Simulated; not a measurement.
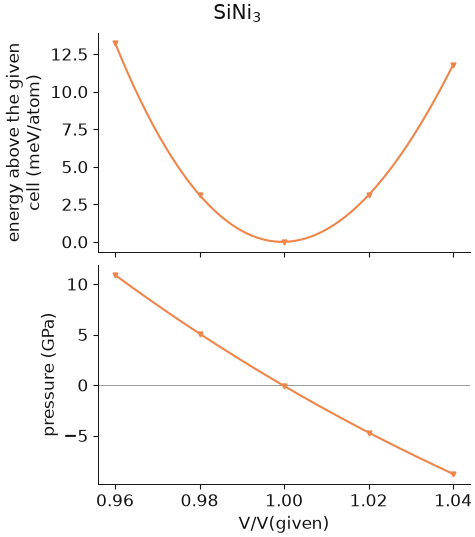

Figure. Energy above the given cell and pressure against V/V(given) for SiNi₃, space group Pm-3m (No. 221).

V(given) is 10.23 Å³/atom.

The energy above the given cell is 13.25 meV/atom at V/V(given) 0.96 and 11.80 meV/atom at 1.04; the lowest computed point is at V/V(given) 1.00 (0.00 meV/atom), and no other minimum shows among the points. The pressure falls from 10.90 GPa at V/V(given) 0.96 to −8.80 GPa at 1.04, and changes sign near 1.00. The bulk modulus is 245 GPa. The bulk modulus pressure slope is 4.78. The gap on the k mesh is 0 eV.

Method: plane-wave density functional theory, PAW datasets, Gaussian smearing 0.05 eV: equation of state, the given zero-pressure cell scaled in volume with shape and atoms relaxed (as far as symmetry leaves them free). Level: revPBE with D3(BJ), collinear spin. The state reached is without moments.

exact exchange fraction 0; fraction rule fixed; exchange screening 0 1/Å; wave cutoff 420 eV; k mesh 8×8×8.

Cell as given: a = 3.446 Å, b = 3.446 Å, c = 3.446 Å, α = 90.00°, β = 90.00°, γ = 90.00°; 4 atoms.

Limits of the calculation: in some of the runs the starting moments died away.

Input of one of the runs behind the figure:
```
crystal:
  lattice:
    - [3.4460247023, 0.0, 0.0]
    - [0.0, 3.4460247023, 0.0]
    - [0.0, 0.0, 3.4460247023]
  atoms:
    - { symbol: Si, position: [0.0, 0.0, 0.0] }
    - { symbol: Ni, position: [0.0, 0.5, 0.5], spin: 0.05 }
    - { symbol: Ni, position: [0.5, 0.0, 0.5], spin: 0.05 }
    - { symbol: Ni, position: [0.5, 0.5, 0.0], spin: -0.05 }
basis:
  ecutwfc: 420
  ecutrho_ratio: 4
kpoints:
  mp_grid: { grid: [8, 8, 8] }
hamiltonian:
  xc: revpbe
  dispersion: d3bj
scf:
  occupations: { method: gaussian, width: 0.05 }
output:
  forces: true
  stress: true
  eigenvalues: true
  populations: true
magnetization:
  spin_polarized: true
relax:
  f_tol: 0.01
  max_steps: 40
  cell: { stress_tol: 0.1, fix: [volume] }
```

Launched with:
```bash
dft run input.yaml --threads 4 --pin off --max-ram 8192MiB --backend cpu --events-out ev --progress --plain --runs-dir out
```

Cost: 5 of the runs behind this (inputs of 4 atoms) took 17 to 21 s of wall time each (median 18 s), on 4 threads of Arm Neoverse N1. The hosts were shared, and the program was a development build.
